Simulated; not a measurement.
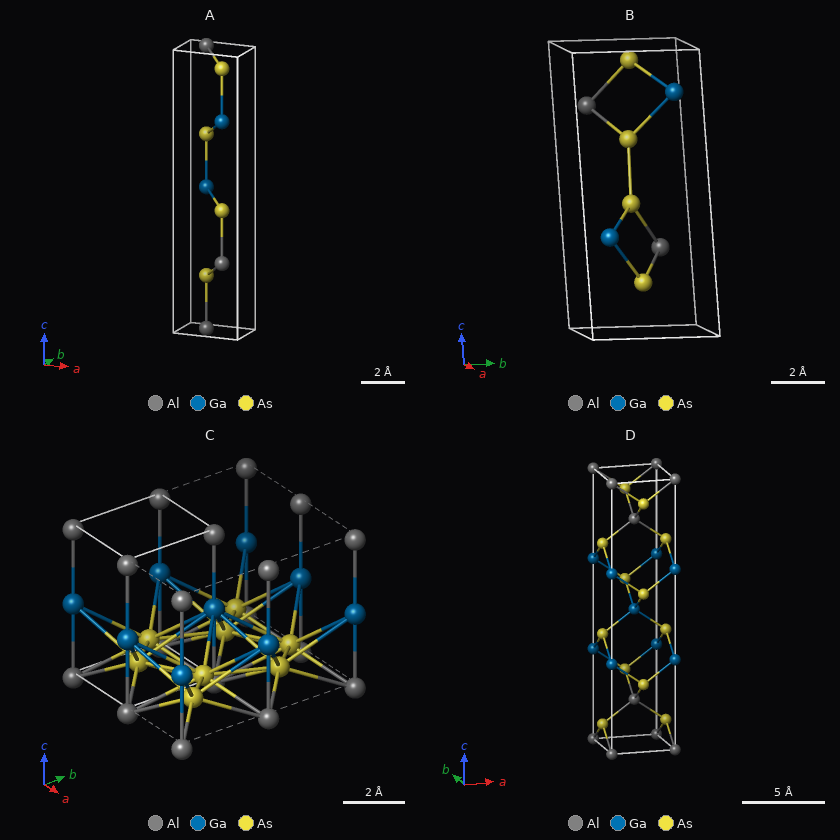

Four structures of AlGaAs2, each relaxed to rest (conventional cells in solid outline, small ones repeated, each panel with its own scale). Method: DFT PBE, scalar-relativistic, plane waves, PAW, without spin polarisation.

Question: Name the structure in each panel.

Answer: A: 8 atoms a cell on a primitive hexagonal lattice, P3m1; B: 8 atoms a cell on a primitive monoclinic lattice, Pc; C: 4 atoms a cell on a primitive hexagonal lattice, P6mm; D: 12 atoms a cell on a primitive tetragonal lattice, P-4m2.

Question: Which of these is lowest in energy, and how far above it do the others lie?

Answer: D, then A (+8 meV/atom), B (+443 meV/atom) and C (+745 meV/atom), energies at zero smearing.

Question: Collect the results in a table.

Answer:
| panel | structure | E − E(lowest) (meV/atom) | volume (Å³/atom) | gap (eV) |
| --- | --- | --- | --- | --- |
| D | P-4m2 | 0 | 23.6 | 0.88 |
| A | P3m1 | 8 | 23.6 | 0.77 |
| B | Pc | 443 | 25.9 | metal |
| C | P6mm | 745 | 24.2 | metal |

Some of these may be structure types tried for this composition rather than known phases, and the most stable form need not be among them. Gaps are taken on the k-mesh, the band path or extra points of each run.

Wall-clock times: PBE single point (4 atoms), 58 s on one thread; PBE cell relaxation (3 runs, 8 to 12 atoms), 2.5 to 4.6 min each on 1 to 2 threads. They ran on various Arm Neoverse and Intel Xeon processors. Each time covers all that its run computed. The hosts were shared with other jobs. The program was a development build.
